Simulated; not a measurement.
Ti$_{3}$O

```xyz
8
Lattice="5.1286 0.0000 0.0000 -2.5643 4.4415 0.0000 0.0000 0.0000 4.8541" Properties=species:S:1:pos:R:3 pbc="T T T"
Ti   -1.7225    2.9834    3.6406
Ti   -0.8418    1.4581    1.2135
Ti    3.4449    0.0000    3.6406
Ti    1.7225    2.9834    1.2135
Ti    0.8418    1.4581    3.6406
Ti    1.6837    0.0000    1.2135
O     0.0000    0.0000    2.4271
O     0.0000    0.0000    0.0000
```

Space group P6₃/mcm; a cell that goes back to a database of computed crystals (as listed there, or changed since), not necessarily the ambient phase; computed without spin polarisation.

All numbers below come from DFT r2SCAN, scalar-relativistic, plane waves, PAW.

Q: What can the converged valence pseudo-density and electron localisation function tell about the bonding?

A: Ti–O (2.08 Å): ρ at the midpoint is about 0.48 e/Å³; the ELF peaks at about 0.80 in the valence shell of O, 0.6 Å from its nucleus, and is about 0.10 at the midpoint (no shared electron pair shows on this line).
Ti–Ti (3.00 Å): the density is about 0.17 e/Å³ at the midpoint; the ELF is about 0.30 at the midpoint; no shared electron pair shows on this line.
The ELF has a maximum of about 0.75 in the space between the atoms, on no atom or two-centre bond.

Q: Does the calculation give a band gap?

A: It has no gap at the Fermi level in this calculation; for some compounds with open d or f shells that is a failure of the functional, or of the magnetic order tried, and not a property.

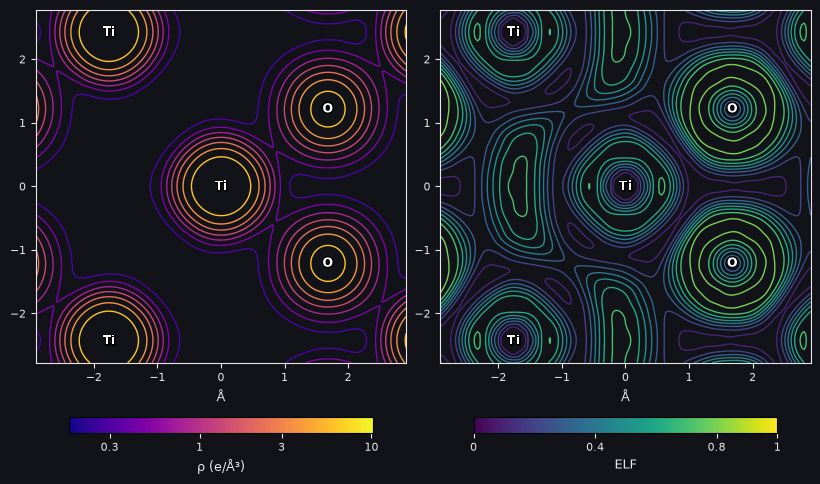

Computed valence pseudo-density and electron localisation function on the (010) plane of the conventional cell, in this order. 

The density is the valence pseudo-density of a PAW calculation; it isn't the true density close to the nuclei.

Run time: the r2SCAN single point behind this (8 atoms in its input) took 50 s (wall time) on 2 threads of Arm Neoverse V2, with a peak memory of 0.91 GiB. Launch command: `dft run input.yaml --threads 2 --pin off --max-ram 5120MiB --backend cpu --events-out ev --progress --plain --runs-dir out`. The host was shared, and the program was a development build.
